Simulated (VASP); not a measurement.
System: BaC₂, space group I4/mmm (No. 139), 3 atoms in the primitive cell.

Space group I4/mmm (No. 139). a = 4.407 Å, b = 4.407 Å, c = 7.269 Å, α = 90.00°, β = 90.00°, γ = 90.00°
```tsv
atom	site	symmetry	x	y	z
Ba	2a	4/mmm	0.0000	0.0000	0.0000
C	4e	4mm	0.0000	0.0000	0.4130
```

Method: PBE, VASP PAW PBE potentials, release 64 (Ba_sv_GW, C_GW), no spin polarisation, no spin-orbit coupling, 8×8×8 k mesh, 450 eV cutoff, Gaussian smearing of 0.02 eV (VASP 6.6.1).

What does the calculation give for the electronic structure? The path is Γ–X–Y–Σ–Γ–Z–Σ1–N–P–Y1–Z|X–P.

The bands leave a gap. The gap along this path is 1.67 eV and indirect, from the valence-band top at N to the conduction-band bottom at X; the smallest direct gap is 2.34 eV, between X and P. At P the top valence band lies only 0.01 eV lower. The top valence level at N is a single band, not degenerate (spin aside). The direct gaps are 3.16 eV at P, 4.75 eV at Σ1 and 4.14 eV at Γ. Within the window shown, the tallest peak of the filled states lies 1.4 eV under the valence-band top, at about 4.1 states per eV and cell.

Spin-orbit coupling is left out, which matters for Ba. LDA, GGA and most meta-GGA functionals understate gaps. The cell comes from a database of computed structures, and whether it is the stable form of this composition wasn't checked. The cell was derived from a database entry in an earlier step, so it needn't be the measured one. In reduced coordinates of the cell that was run, X is (0, 0, 0.5), Y is (−0.184, 0.184, 0.5), Σ is (−0.342, 0.342, 0.342), Z is (0.5, 0.5, −0.5), Σ1 is (0.342, 0.658, −0.342), N is (0, 0.5, 0), P is (0.25, 0.25, 0.25) and Y1 is (0.5, 0.5, −0.184).

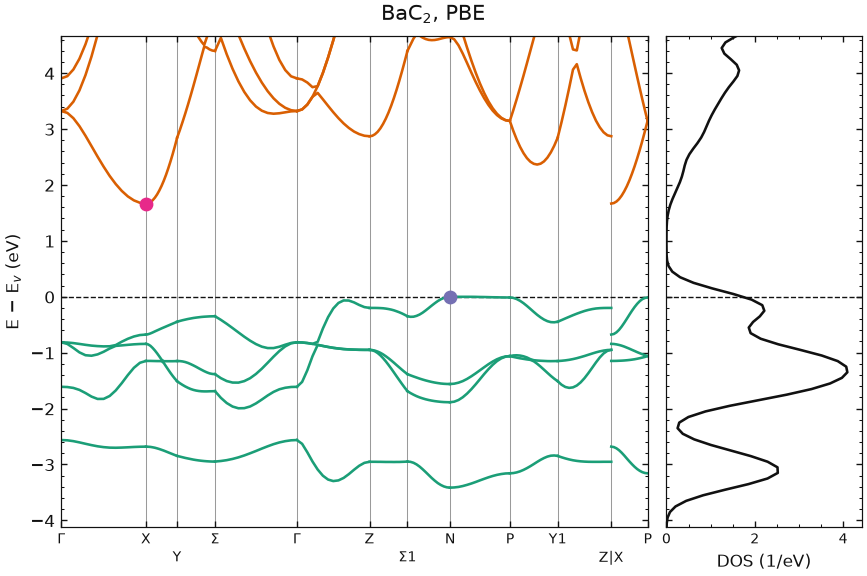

Band structure and density of states. Energies are counted from the top of the valence band. The DOS curve is built from the levels of the k mesh with Gaussians 0.55 eV wide, which also blur the band edges; ripples of that width can come from the mesh.

Cost: the PBE band structure behind this (3 atoms in its input) took 66 s on one MPI rank of Intel Xeon 6975P-C (Granite Rapids). The command was `mpirun -np 1 vasp_std > vasp.out`. The host was shared with other jobs.
